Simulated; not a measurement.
**Two runs on Al3Cu**

System: Al3Cu (Pm-3m, 4 atoms in the cell).
Method of run A: DFT r2SCAN, scalar-relativistic, plane waves, PAW, no spin polarisation.

The structure derives from a Materials Project entry. Text and figures count atoms from 1; the logs count them from 0 in places.

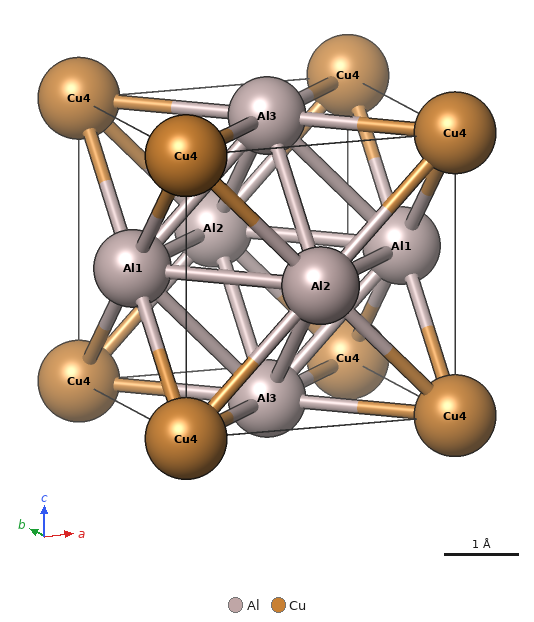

The structure as given in the input (ball-and-stick view of the cell of the calculation, seen slightly off an axis; atoms are numbered from 1 in the order of the input). Near neighbours in the crystal (not all of them lie inside the picture): Al has 8 Al at 2.77 Å and 4 Cu at 2.77 Å; Cu has 12 Al at 2.77 Å.

Input, run A:
```yaml
crystal:
  lattice:
    - [3.924151, 0.0, 0.0]
    - [0.0, 3.924151, 0.0]
    - [0.0, 0.0, 3.924151]
  atoms:
    - { symbol: Al, position: [0.0, 0.5, 0.5] }
    - { symbol: Al, position: [0.5, 0.0, 0.5] }
    - { symbol: Al, position: [0.5, 0.5, 0.0] }
    - { symbol: Cu, position: [0.0, 0.0, 0.0] }
basis:
  ecutwfc: 500
kpoints:
  mp_grid: { grid: [12, 12, 12] }
hamiltonian:
  xc: r2scan
scf:
  occupations: { method: gaussian, width: 0.1 }
output:
  forces: true
  stress: true
  eigenvalues: true
  populations: true
```

Launched with:
```bash
dft run input.yaml --threads 1 --pin off --max-ram 2560MiB --backend cpu --events-out ev --progress --plain --runs-dir out
```

Hardware: 1 thread of Intel Xeon (Granite Rapids), 32 GiB of memory available, shared host.

Output, shortened to warnings, some set-up lines, iterations and results (run A):
```
Basis set: ecut = 500 eV, 1551 PW (Γ), exchange–correlation on 120×120×120 points (64 copies of the dense FFT grid, shifted against one another)
Symmetry: 48 space group operations
k-points: 84 of 1728
Initial density: superposition of atomic densities (neutral atoms: chi_scale 0, normalization atom), corrected by the library's trained network
[...]
SCF iter   1: F=—  HF=-8252.598211 eV  |F-HF|=—  |Δ(HF+E_count)|=         —  Δρ=2.65e-2  dr2=3.12e-1  dr2_τ=1.46e-2  ethr=1.77e-3  ⟨swp⟩=5.9  Hψ=8052  notcnv=0
SCF iter   2: F=—  HF=-8252.630024 eV  |F-HF|=—  |Δ(HF+E_count)|=   3.18e-2  Δρ=2.38e-2  dr2=1.85e-1  dr2_τ=1.67e-3  ethr=1.11e-3  ⟨swp⟩=2.1  Hψ=3227  notcnv=0  defer=19
SCF iter   3: F=—  HF=-8252.581836 eV  |F-HF|=—  |Δ(HF+E_count)|=   4.82e-2  Δρ=4.59e-3  dr2=1.74e-2  dr2_τ=2.95e-5  ethr=6.62e-4  ⟨swp⟩=2.0  Hψ=2478  notcnv=0  defer=19
SCF iter   4: F=—  HF=-8252.577612 eV  |F-HF|=—  |Δ(HF+E_count)|=   4.22e-3  Δρ=2.43e-3  dr2=1.98e-3  dr2_τ=2.06e-5  ethr=6.21e-5  ⟨swp⟩=1.4  Hψ=2314  notcnv=0  defer=19
SCF iter   5: F=—  HF=-8252.577867 eV  |F-HF|=—  |Δ(HF+E_count)|=   2.55e-4  Δρ=6.41e-4  dr2=4.16e-4  dr2_τ=9.70e-7  ethr=7.08e-6  ⟨swp⟩=2.1  Hψ=2042  notcnv=0  defer=19
SCF iter   6: F=—  HF=-8252.577796 eV  |F-HF|=—  |Δ(HF+E_count)|=   7.05e-5  Δρ=4.29e-4  dr2=1.36e-4  dr2_τ=3.29e-7  ethr=1.48e-6  ⟨swp⟩=1.0  Hψ=1493  notcnv=0  defer=19
SCF iter   7: F=—  HF=-8252.577771 eV  |F-HF|=—  |Δ(HF+E_count)|=   2.50e-5  Δρ=1.16e-4  dr2=9.14e-6  dr2_τ=3.03e-8  ethr=4.87e-7  ⟨swp⟩=1.2  Hψ=1654  notcnv=0  defer=19
SCF iter   8: F=—  HF=-8252.577767 eV  |F-HF|=—  |Δ(HF+E_count)|=   4.04e-6  Δρ=1.21e-5  dr2=1.47e-7  dr2_τ=8.58e-10  ethr=3.27e-8  ⟨swp⟩=2.2  Hψ=2082  notcnv=0  defer=19
SCF iter   9: F=-8252.577767 eV  HF=-8252.577767 eV  |F-HF|=5.77e-9  |Δ(HF+E_count)|=   1.08e-8  Δρ=3.67e-6  dr2=9.50e-9  dr2_τ=3.72e-11  ethr=3.57e-10  ⟨swp⟩=4.9  Hψ=5423  …
SCF 1 converged in 9 iterations: F = -8252.577767 eV  dr2 = 9.50e-9
SCF converged after 9 iterations
Free energy (F): -8252.577767 eV
Harris-Foulkes:  -8252.577767 eV  (|F-HF|=5.77e-9)
Internal energy: -8252.573049 eV  (E = F + TS)
E sigma→0 (E₀):  -8252.575408 eV
Entropy (-TS):   -0.004719 eV (-1.180 meV/atom)
Fermi energy:    9.953256 eV
--- Per-component energies (eV) ---
  E_band       = -479.832149
  E_kinetic    = 368.912840
  E_local      = -6053.977424  (includes V_loc(G=0)·N_el)
  E_nonlocal   = 422.504022
  E_hartree    = 2743.855981
  E_xc         = -194.041808
  E_vxc        = -218.701001  (∫ρ·V_xc dr)
  E_paw        = -3096.288619  (= ΣΔE_a)
  E_vpaw       = -499.211235  (= ΣTr[D̂ρ^β])
  E_aug_tail   = 0.000145  (compensation charges beyond the density's cutoff)
  E_vtau       = 12.937580  (kinetic-family band-sum trace: ∫τ·v_τ [+ j·A + Jᵃ·Aᵃ] dr)
  E_ewald      = -2443.056752
  E_core_change = -0.481432  (= ΣΔE_core)
  E_smearing   = -0.004719  (= −TS)
  E_closure    = -0.000000  (closes the sum)
  Σ components = -8252.577767   (vs F -8252.577767, Δ=0.00e0)
--- Forces (eV/Å), atoms counted from 1 ---
  atom   1  Al     0.00000000     0.00000000     0.00000000
  atom   2  Al     0.00000000    -0.00000000     0.00000000
  atom   3  Al     0.00000000    -0.00000000    -0.00000000
  atom   4  Cu     0.00000000    -0.00000000    -0.00000000
  max |Σ_I F_I| component: 1.13e-30 eV/Å
--- Stress (GPa, compression-positive) ---
       -2.697831       0.000000      -0.000000
        0.000000      -2.697831       0.000000
       -0.000000       0.000000      -2.697831
  P = ⅓ Tr σ = -2.6978 GPa (-26.978 kbar)
--- Löwdin populations: 4 sites ---
  site symbol       q [e]
     0     Al      3.1280
     1     Al      3.1280
     2     Al      3.1280
     3     Cu     18.3733
  spilling = 0.008662 (of n_electrons = 28.000000)
```

For run B the input was changed thus:
```diff
-  mp_grid: { grid: [12, 12, 12] }
+  mp_grid: { grid: [6, 6, 6] }
-  populations: true
```

What does this change do to the results?

The free energy of run B is 9.2 meV per atom higher, which measures how much it depends on this numerical setting. The pressure goes from −2.70 to −3.00 GPa. The number of SCF iterations is the same. The irreducible k-points go from 84 to 20.

Output, shortened to warnings, some set-up lines, iterations and results (run B):
```
Basis set: ecut = 500 eV, 1551 PW (Γ), exchange–correlation on 120×120×120 points (64 copies of the dense FFT grid, shifted against one another)
Symmetry: 48 space group operations
k-points: 20 of 216
Initial density: superposition of atomic densities (neutral atoms: chi_scale 0, normalization atom), corrected by the library's trained network
[...]
SCF iter   1: F=—  HF=-8252.558543 eV  |F-HF|=—  |Δ(HF+E_count)|=         —  Δρ=2.60e-2  dr2=3.01e-1  dr2_τ=1.47e-2  ethr=1.77e-3  ⟨swp⟩=5.8  Hψ=1906  notcnv=0
SCF iter   2: F=—  HF=-8252.601401 eV  |F-HF|=—  |Δ(HF+E_count)|=   4.29e-2  Δρ=2.69e-2  dr2=2.52e-1  dr2_τ=1.72e-3  ethr=1.07e-3  ⟨swp⟩=2.3  Hψ=795  notcnv=0  defer=3
SCF iter   3: F=—  HF=-8252.543874 eV  |F-HF|=—  |Δ(HF+E_count)|=   5.75e-2  Δρ=2.92e-3  dr2=8.44e-3  dr2_τ=1.83e-5  ethr=9.01e-4  ⟨swp⟩=2.0  Hψ=594  notcnv=0  defer=3
SCF iter   4: F=—  HF=-8252.540943 eV  |F-HF|=—  |Δ(HF+E_count)|=   2.93e-3  Δρ=3.34e-3  dr2=4.17e-3  dr2_τ=3.69e-5  ethr=3.01e-5  ⟨swp⟩=2.5  Hψ=672  notcnv=0  defer=3
SCF iter   5: F=—  HF=-8252.540935 eV  |F-HF|=—  |Δ(HF+E_count)|=   8.41e-6  Δρ=6.61e-4  dr2=4.21e-4  dr2_τ=1.22e-6  ethr=1.49e-5  ⟨swp⟩=2.4  Hψ=511  notcnv=0  defer=3
SCF iter   6: F=—  HF=-8252.540866 eV  |F-HF|=—  |Δ(HF+E_count)|=   6.89e-5  Δρ=5.12e-4  dr2=1.76e-4  dr2_τ=4.57e-7  ethr=1.50e-6  ⟨swp⟩=1.0  Hψ=357  notcnv=0  defer=3
SCF iter   7: F=—  HF=-8252.540834 eV  |F-HF|=—  |Δ(HF+E_count)|=   3.16e-5  Δρ=1.59e-4  dr2=1.60e-5  dr2_τ=5.72e-8  ethr=6.27e-7  ⟨swp⟩=1.0  Hψ=357  notcnv=0  defer=3
SCF iter   8: F=—  HF=-8252.540827 eV  |F-HF|=—  |Δ(HF+E_count)|=   7.18e-6  Δρ=1.75e-5  dr2=2.79e-7  dr2_τ=1.56e-9  ethr=5.70e-8  ⟨swp⟩=2.0  Hψ=449  notcnv=0  defer=3
SCF iter   9: F=-8252.540827 eV  HF=-8252.540827 eV  |F-HF|=1.35e-8  |Δ(HF+E_count)|=   3.37e-8  Δρ=5.92e-6  dr2=2.18e-8  dr2_τ=9.15e-11  ethr=3.57e-10  ⟨swp⟩=4.7  Hψ=1269  …
SCF 1 converged in 9 iterations: F = -8252.540827 eV  dr2 = 2.18e-8
SCF converged after 9 iterations
Free energy (F): -8252.540827 eV
Harris-Foulkes:  -8252.540827 eV  (|F-HF|=1.35e-8)
Internal energy: -8252.531320 eV  (E = F + TS)
E sigma→0 (E₀):  -8252.536074 eV
Entropy (-TS):   -0.009507 eV (-2.377 meV/atom)
Fermi energy:    9.978202 eV
--- Per-component energies (eV) ---
  E_band       = -479.999552
  E_kinetic    = 368.922035
  E_local      = -6053.553829  (includes V_loc(G=0)·N_el)
  E_nonlocal   = 422.269950
  E_hartree    = 2743.568674
  E_xc         = -194.042073
  E_vxc        = -218.712283  (∫ρ·V_xc dr)
  E_paw        = -3096.158037  (= ΣΔE_a)
  E_vpaw       = -498.990144  (= ΣTr[D̂ρ^β])
  E_aug_tail   = 0.000145  (compensation charges beyond the density's cutoff)
  E_vtau       = 12.941369  (kinetic-family band-sum trace: ∫τ·v_τ [+ j·A + Jᵃ·Aᵃ] dr)
  E_ewald      = -2443.056752
  E_core_change = -0.481432  (= ΣΔE_core)
  E_smearing   = -0.009507  (= −TS)
  E_closure    = 0.000000  (closes the sum)
  Σ components = -8252.540827   (vs F -8252.540827, Δ=0.00e0)
--- Forces (eV/Å), atoms counted from 1 ---
  atom   1  Al     0.00000000    -0.00000000     0.00000000
  atom   2  Al    -0.00000000    -0.00000000     0.00000000
  atom   3  Al    -0.00000000    -0.00000000     0.00000000
  atom   4  Cu    -0.00000000     0.00000000    -0.00000000
  max |Σ_I F_I| component: 6.57e-31 eV/Å
--- Stress (GPa, compression-positive) ---
       -2.997423       0.000000       0.000000
        0.000000      -2.997423       0.000000
        0.000000       0.000000      -2.997423
  P = ⅓ Tr σ = -2.9974 GPa (-29.974 kbar)
```

The two runs side by side:

| quantity | run A | run B |
| --- | --- | --- |
| outcome | converged | converged |
| free energy per atom (eV) | −2063.1444 | −2063.1352 |
| energy per atom, smearing taken to zero (eV) | −2063.1439 | −2063.1340 |
| gap on the mesh (eV) | 0.00 | 0.00 |
| pressure (GPa) | −2.70 | −3.00 |
| largest force (eV/Å) | 0.000 | 0.000 |
| SCF iterations | 9 | 9 |
| irreducible k-points | 84 | 20 |
| plane waves at Γ | 1551 | 1551 |
| wall time (shared host) | 6.2 s | 2 s |
